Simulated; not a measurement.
Si31O: single-point calculation (part 1 of 2)

The run: single-point calculation of Si31O (defect cell, 32 atoms in the cell). Method and program: DFT PBE, scalar-relativistic, plane waves, PAW, spin-polarised.

The structure derives from an entry of the Crystallography Open Database. Figures and captions count atoms from 1; the log counts them from 0 in places.

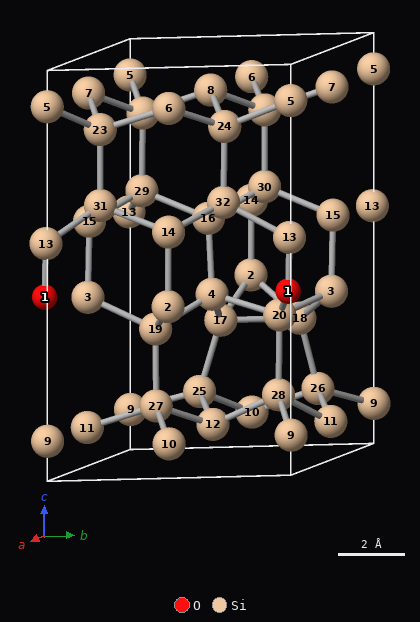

**Figure 1.** The structure (ball-and-stick view of the cell of the calculation, seen slightly off an axis; atoms are numbered from 1 in the order of the input). An atom can appear more than once, as a periodic image. Near neighbours in the periodic cell (some may lie outside the picture): O has 2 Si at 1.70 to 1.71 Å; Si has 4 Si at 2.31 to 2.51 Å; Si has 1 O at 1.70 to 1.71 Å and 3 Si at 2.34 to 2.51 Å.

**Key numbers**

| quantity | value |
| --- | --- |
| outcome | converged |
| electrons treated | 130 |
| free energy | −20275.9929 eV |
| Fermi energy | 6.493 eV |
| gap on the k-point mesh | 0.59 eV |
| net moment of the cell | 0.00 μB |
| integrated absolute moment | 0.00 μB |
| largest force (length of the vector) | 0.015 eV/Å |
| hardware | 4 threads of Arm Neoverse V2, 24 GiB of memory available, shared host |
| wall time | 2.5 min (CPU time 10 min) |
| peak memory | 1.7 GiB |

**Remarks**

Warnings of the run: starting moments were lost or changed.

**Input**
```yaml
crystal:
  lattice:
    - [7.5896, 0.0, 0.0]
    - [-3.7948, 6.572786, 0.0]
    - [0.0, 0.0, 12.7099]
  atoms:
    - { symbol: O, position: [-0.065718979, -0.0328784719, 0.4436380671], spin: 0.2 }
    - { symbol: Si, position: [-0.0234950381, 0.4882447636, 0.4160543186] }
    - { symbol: Si, position: [0.5118768224, 0.0009248654, 0.410124274] }
    - { symbol: Si, position: [0.5118582575, 0.510910932, 0.4101303646] }
    - { symbol: Si, position: [-0.0005909491, -0.0002709963, 0.9117405557] }
    - { symbol: Si, position: [-0.0057803778, 0.4971133711, 0.8998860206] }
    - { symbol: Si, position: [0.5005831922, -0.0005812741, 0.9065010896] }
    - { symbol: Si, position: [0.5005842233, 0.5011708054, 0.9064848471] }
    - { symbol: Si, position: [0.0089126301, 0.0044641463, 0.09812136] }
    - { symbol: Si, position: [0.000722148, 0.5003770292, 0.0838262058] }
    - { symbol: Si, position: [0.5136060166, -0.0010948955, 0.0933460234] }
    - { symbol: Si, position: [0.5136058209, 0.514708235, 0.093343496] }
    - { symbol: Si, position: [-0.0325890188, -0.0163282085, 0.5763380398], spin: 0.2 }
    - { symbol: Si, position: [-0.0108270192, 0.4945614181, 0.5983242012] }
    - { symbol: Si, position: [0.4846028628, -0.0017827282, 0.5931537408] }
    - { symbol: Si, position: [0.4845665773, 0.486366813, 0.5931568272] }
    - { symbol: Si, position: [0.2163188989, 0.4459879983, 0.3249829282], spin: 0.2 }
    - { symbol: Si, position: [0.2162328853, 0.7704396814, 0.3250061963], spin: 0.2 }
    - { symbol: Si, position: [0.6564310236, 0.328205956, 0.3393082137] }
    - { symbol: Si, position: [0.7162378619, 0.8580890117, 0.3703676115], spin: 0.2 }
    - { symbol: Si, position: [0.3273697505, 0.163675387, 0.841875943] }
    - { symbol: Si, position: [0.3317350722, 0.6658803526, 0.8424460931] }
    - { symbol: Si, position: [0.8320151825, 0.1605027865, 0.840677276] }
    - { symbol: Si, position: [0.8320421732, 0.6715505977, 0.8406828203] }
    - { symbol: Si, position: [0.176401911, 0.3453974236, 0.1499735461] }
    - { symbol: Si, position: [0.1764164913, 0.8310298543, 0.1499722003] }
    - { symbol: Si, position: [0.6697357029, 0.3348681893, 0.1530546816] }
    - { symbol: Si, position: [0.6847957913, 0.8424105503, 0.1738925939] }
    - { symbol: Si, position: [0.3015210739, 0.1507484689, 0.6511578735] }
    - { symbol: Si, position: [0.3272147074, 0.6636191027, 0.6553286422] }
    - { symbol: Si, position: [0.8190991618, 0.1570215303, 0.6550094516] }
    - { symbol: Si, position: [0.819077308, 0.6620085347, 0.6549989059] }
magnetization:
  spin_polarized: true
basis:
  ecutwfc: 420
  fft_grid_basis: typed
kpoints:
  mp_grid: { grid: [3, 3, 1] }
hamiltonian:
  xc: pbe
  pseudopotentials: { kind: paw }
scf:
  occupations: { method: gaussian, width: 0.05 }
output:
  forces: true
  stress: false
  eigenvalues: true
  bader: true
  write_density: true
  volumetric_format: npy
  populations: true
```

Launch command:
```bash
dft run input.yaml --threads 4 --pin off --max-ram 10240MiB --backend cpu --events-out ev --progress --plain --runs-dir out
```

**Output**
```
Engine: dft, aarch64-unknown-linux-gnu
Pseudopotentials: kind: paw
Pseudopotential: O, paw, valence charge 6, recommended cutoff 420 eV (normal), O.paw
Pseudopotential: Si, paw, valence charge 4, recommended cutoff 420 eV (normal), Si.paw
Functional definition: PBE
  parameter kappa = 0.804
  parameter beta = 0.06672455060314922
  exchange = pbe_x(kappa = kappa, mu = beta*pi^2/3)
  correlation = pbe_c(beta = beta)
Crystal: 32 atoms, lattice volume = 634.031 Å³
Basis set: ecut = 420 eV, 12427 PW (Γ), exchange–correlation on 108×108×180 points (8 copies of the dense FFT grid, shifted against one another)
Bands: 98, of which v1, the nominal top of the filled ones, is band 65 counted from 1 (64 counted from 0)
Symmetry: 1 space group operations
Space group: P1 (ITA 1), of the structure as read, at distance tolerance 8.6e-5 Å
Magnetic group: BNS 1.1 (UNI 1), of the structure as read, at distance tolerance 8.6e-5 Å
k-points: 5 of 9 (time reversal used)
Non-local potential: O, projectors of the file, l = 0: 2, l = 1: 2, l = 2: 1
Non-local potential: Si, projectors of the file, l = 0: 2, l = 1: 2, l = 2: 2
PAW form: soft (Blöchl's): semilocal exchange-correlation on the pseudo side does not see the compensation charge
PAW one-centre angular grid: O, 110 points (default); XC on 64 Gauss nodes
PAW one-centre angular grid: Si, 110 points (default); XC on 64 Gauss nodes
Initial density: superposition of atomic densities (chi_scale 0.1, normalization cell, long waves kept (reshape's long-wave potential 0.96 eV rms))
Starting moments: Σ|m| = 1 μB on 5 of 32 sites
Initial wavefunctions: pseudopotential atomic-orbital guess
Functional: x = pbe(κ = 0.804, μ = 0.2195149727645171), c = pbe(β = 0.06672455060314922)
SCF iter   1: F=—  HF=-20288.194985 eV  |F-HF|=—  |Δ(HF+E_count)|=         —  Δρ=4.65e-2 (↑4.43e-2 ↓4.65e-2)  dr2=1.62e2  dr2_m=6.44e-2  M=0.663 μB ∫|m|=0.701 μB  β_m=0.30  ethr=3.10e-3  ⟨swp⟩=7.2  Hψ=5029  notcnv=0  defer=11
preconditioner: auto → Kerker (q_TF=auto, 2.095 Å⁻¹)  [metal: Δε(μ)=0.043 eV  Ē_g=8.055 eV  σ=0.050 eV  W_gap=0.44  n_scr=98 (ndim 8)  ℏωp=16.8 eV  f_vac=0.000  D(μ)=6.84/eV (n_scr^D=34)]
spin=Collinear: Kerker preconditioning applied to the charge; magnetization (m = ρ↑ − ρ↓) channel mixes plain (no charge-response kernel on spin).
SCF iter   2: F=—  HF=-20281.445734 eV  |F-HF|=—  |Δ(HF+E_count)|=    6.75e0  Δρ=2.52e-2 (↑2.29e-2 ↓2.52e-2)  dr2=2.47e1  dr2_m=5.18e-2  M=0.000 μB ∫|m|=0.175 μB  β_m=0.30  ethr=3.10e-3  ⟨swp⟩=4.0  Hψ=2596  notcnv=0  defer=251
preconditioner: auto → Resta (q_TF=auto, 2.095 Å⁻¹)  ε∞=5.3  [insulator: Δε(μ)=0.430 eV  Ē_g=8.024 eV  σ=0.050 eV  W_gap=1.00  n_scr=98 (ndim 8)  ℏωp=16.7 eV  f_vac=0.000  D(μ)=0.00/eV (n_scr^D=0)  ε∞_Penn≈5.3]
spin=Collinear: Resta preconditioning applied to the charge; magnetization (m = ρ↑ − ρ↓) channel mixes plain (no charge-response kernel on spin).
SCF iter   3: F=—  HF=-20278.165884 eV  |F-HF|=—  |Δ(HF+E_count)|=    3.28e0  Δρ=1.47e-2 (↑1.42e-2 ↓1.47e-2)  dr2=9.67e0  dr2_m=2.68e-2  M=0.000 μB ∫|m|=0.139 μB  β_m=0.30  ethr=3.10e-3  ⟨swp⟩=3.0  Hψ=1816  notcnv=0  defer=261
SCF iter   4: F=—  HF=-20276.378302 eV  |F-HF|=—  |Δ(HF+E_count)|=    1.79e0  Δρ=8.29e-3 (↑8.29e-3 ↓6.43e-3)  dr2=2.07e0  dr2_m=1.44e-2  M=0.000 μB ∫|m|=0.110 μB  β_m=0.30  ethr=3.10e-3  ⟨swp⟩=3.8  Hψ=1546  notcnv=0  defer=280
SCF iter   5: F=—  HF=-20275.993878 eV  |F-HF|=—  |Δ(HF+E_count)|=   3.84e-1  Δρ=2.71e-3 (↑2.71e-3 ↓2.26e-3)  dr2=2.45e-1  dr2_m=8.29e-3  M=0.000 μB ∫|m|=0.083 μB  β_m=0.30  ethr=1.59e-3  ⟨swp⟩=2.8  Hψ=1767  notcnv=0  defer=282
SCF iter   6: F=—  HF=-20275.984341 eV  |F-HF|=—  |Δ(HF+E_count)|=   9.54e-3  Δρ=1.95e-3 (↑1.95e-3 ↓1.77e-3)  dr2=1.30e-1  dr2_m=4.54e-3  M=0.000 μB ∫|m|=0.066 μB  β_m=0.30  ethr=1.88e-4  ⟨swp⟩=1.8  Hψ=802  notcnv=0  defer=280
SCF iter   7: F=—  HF=-20275.989324 eV  |F-HF|=—  |Δ(HF+E_count)|=   4.98e-3  Δρ=9.35e-4 (↑7.07e-4 ↓9.35e-4)  dr2=1.06e-2  dr2_m=2.54e-3  M=0.000 μB ∫|m|=0.051 μB  β_m=0.30  ethr=1.00e-4  ⟨swp⟩=3.3  Hψ=1526  notcnv=0  defer=280
Mixer restart at iter 7: flushing history
spin-set hold released at iteration 7 (site moments contracting): the magnetisation degrees of freedom join the quasi-Newton model from the next iteration; the mixer history was flushed
SCF iter   8: F=—  HF=-20275.990032 eV  |F-HF|=—  |Δ(HF+E_count)|=   7.08e-4  Δρ=6.49e-4 (↑5.66e-4 ↓6.49e-4)  dr2=5.18e-3  dr2_m=1.43e-3  M=0.000 μB ∫|m|=0.040 μB  β_m=0.65  ethr=8.17e-6  ⟨swp⟩=1.2  Hψ=1044  notcnv=0  defer=280
SCF iter   9: F=—  HF=-20275.992491 eV  |F-HF|=—  |Δ(HF+E_count)|=   2.46e-3  Δρ=2.24e-4 (↑1.13e-4 ↓2.24e-4)  dr2=7.57e-4  dr2_m=3.44e-5  M=0.000 μB ∫|m|=0.011 μB  β_m=0.65  ethr=3.99e-6  ⟨swp⟩=2.0  Hψ=1248  notcnv=0  defer=280
SCF iter  10: F=—  HF=-20275.992734 eV  |F-HF|=—  |Δ(HF+E_count)|=   2.43e-4  Δρ=6.88e-5 (↑6.88e-5 ↓5.71e-5)  dr2=1.53e-4  dr2_m=1.70e-6  M=0.000 μB ∫|m|=0.004 μB  β_m=0.69  ethr=5.82e-7  ⟨swp⟩=2.0  Hψ=1346  notcnv=0  defer=280
SCF iter  11: F=—  HF=-20275.992812 eV  |F-HF|=—  |Δ(HF+E_count)|=   7.81e-5  Δρ=2.21e-5 (↑2.21e-5 ↓1.85e-5)  dr2=2.36e-5  dr2_m=5.43e-7  M=0.000 μB ∫|m|=0.001 μB  β_m=0.83  ethr=1.17e-7  ⟨swp⟩=2.0  Hψ=1337  notcnv=0  defer=280
SCF iter  12: F=—  HF=-20275.992920 eV  |F-HF|=—  |Δ(HF+E_count)|=   1.08e-4  Δρ=1.27e-5 (↑7.83e-6 ↓1.27e-5)  dr2=4.23e-6  dr2_m=1.09e-7  M=0.000 μB ∫|m|=0.000 μB  β_m=0.86  ethr=1.81e-8  ⟨swp⟩=2.0  Hψ=1408  notcnv=0  defer=280
SCF iter  13: F=—  HF=-20275.992922 eV  |F-HF|=—  |Δ(HF+E_count)|=   2.02e-6  Δρ=2.64e-6 (↑2.64e-6 ↓1.83e-6)  dr2=1.60e-7  dr2_m=1.27e-8  M=0.000 μB ∫|m|=0.000 μB  β_m=0.93  ethr=3.25e-9  ⟨swp⟩=2.0  Hψ=1350  notcnv=0  defer=280
SCF iter  14: F=—  HF=-20275.992922 eV  |F-HF|=—  |Δ(HF+E_count)|=   1.66e-7  Δρ=6.92e-7 (↑6.79e-7 ↓6.92e-7)  dr2=3.43e-8  dr2_m=7.60e-10  M=0.000 μB ∫|m|=0.000 μB  β_m=0.96  ethr=7.69e-11  ⟨swp⟩=16.6  Hψ=6814  notcnv=0
SCF iter  15: F=-20275.992922 eV  HF=-20275.992922 eV  |F-HF|=2.44e-9  |Δ(HF+E_count)|=   2.01e-8  Δρ=2.33e-7 (↑2.33e-7 ↓2.32e-7)  dr2=6.29e-9  dr2_m=1.16e-11  M=0.000 μB ∫|m|=0.000 μB  ethr=2.64e-11  ⟨swp⟩=3.9  Hψ=2335  notcnv=0
SCF 1 converged in 15 iterations: F = -20275.992922 eV  dr2 = 6.29e-9
  greatest PAW one-centre occupation: 0.863 electrons in one spin orbital (limit 2), on the O atom at site 0 (counted from 0), in its partial waves of l = 0
```

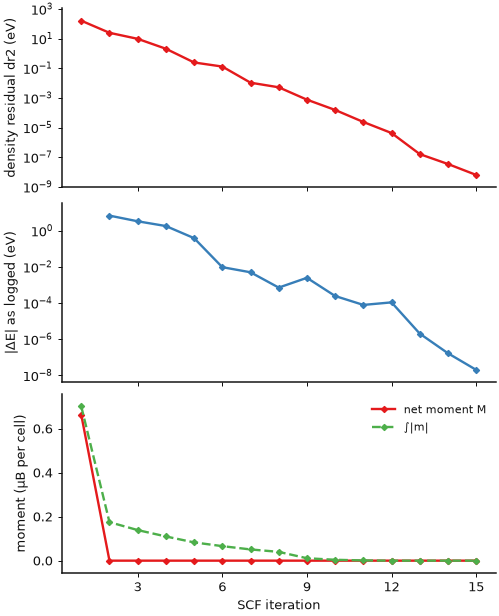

**Figure 2.** Convergence of the self-consistent field: density residual dr2, size of the energy change and magnetic moment against the SCF iteration. The residual falls at every step. The net moment goes from 0.7 to 0.0 μB per cell, and ∫|m| falls to zero.

```
WARN: the starting moments were not kept: the SCF closed with an absolute magnetisation of 1.2e-5 μB, where they sum to 1 μB in size (5 sites). That is at most 0.1 of that sum. Measured as dr2_m measures the in/out step, that magnetisation stands 2.5e-12 eV from none, at or under the dr2_threshold of 1.0e-7 eV: it is no larger than a step whose dr2_m would equal this threshold. The system may hold no moment; this SCF shows only that its start led to no more than that. To try another start: raise the starting moments (crystal.atoms[].spin, magnetization.per_species, magnetization.initial_magnetization, or on a non-collinear deck that types none of these the spinor_matrix: blocks that start its atoms; where the total moment is fixed, keep their sum and leave initial_magnetization as it is; typed ones take the place of any that the run laid by itself, positive ones on a crystal's lanthanoids without a Hubbard term where scf.initial_density.shell_occupations: [] is typed) or, if the notice of its spin-set hold's release reads "site moments contracting" or "site moments show no strong build", lengthen the hold (scf.mixing.spin_hold: { on: { confirm: 4 } }). Each may lead to a state that holds a moment. A second SCF, from the converged charge density, with the starting moments and any scf.initial_density.shell_occupations laid on it anew, would have followed, and was not run: the deck does not ask for one (magnetization.retry_lost_moments is false, the default). To let it run, set magnetization.retry_lost_moments: true and run the deck again, where that key's refused combinations let it; where memory then withholds it, that run's warning says so.
SCF converged after 15 iterations
Magnetization: 0.0000 μB (65.0000 up, 65.0000 down)
Absolute magnetization: 0.0000 μB (∫|ρ↑−ρ↓|, with the PAW one-centre terms)
Spin contamination: 0.0000 ħ² per cell (⟨S²⟩ above its minimum at these occupations)
```
